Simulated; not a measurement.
Read the following structure.

```cif
data_structure
_symmetry_space_group_name_H-M 'C m c m'
_symmetry_Int_Tables_number 63
_cell_length_a 6.1919
_cell_length_b 6.2511
_cell_length_c 6.0907
_cell_angle_alpha 90.000
_cell_angle_beta 90.000
_cell_angle_gamma 90.000
_cell_volume 235.75
loop_
_atom_site_label
_atom_site_type_symbol
_atom_site_symmetry_multiplicity
_atom_site_Wyckoff_symbol
_atom_site_fract_x
_atom_site_fract_y
_atom_site_fract_z
_atom_site_occupancy
Cd1 Cd 4 c 0.50000 0.22297 0.75000 1
Te1 Te 4 c 0.50000 0.73386 0.75000 1
```

**What crystal do these data define?**

Formula: CdTe. The structure has Cmcm (No. 63) symmetry and a base-centred orthorhombic lattice. The cell holds 8 atoms (4 Cd, 4 Te), Z = 4. The polyhedra are CdTe6 octahedra; they share corners and edges. Around each Cd lie six Te in an octahedral arrangement at 3.06 to 3.19 Å. Each Te atom is coordinated by six Cd in an octahedral arrangement at 3.06 to 3.19 Å. The bonds build a three-dimensional framework.

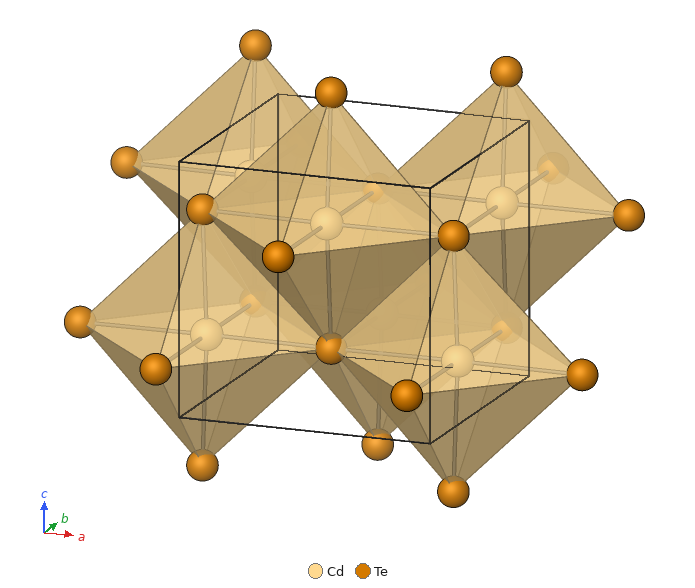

The image is a polyhedral drawing of a crystal, viewed slightly off an axis. The edges of the conventional unit cell are marked. Some atoms of the next cells are drawn as well.

It goes back to a structure listed in the Materials Project. The cell was then strained or its atoms displaced on purpose. It was run through an electronic-structure code as a DFT input.

Run time: the run behind this (4 atoms in its input) took 31 s (wall time) on one thread of Arm Neoverse V1, with a peak memory of 0.61 GiB. The command was `dft run input.yaml --threads 1 --pin off --max-ram 4096MiB --backend cpu --events-out ev --progress --plain --runs-dir out`. The host was shared, so the time is rough. The program was a development build.
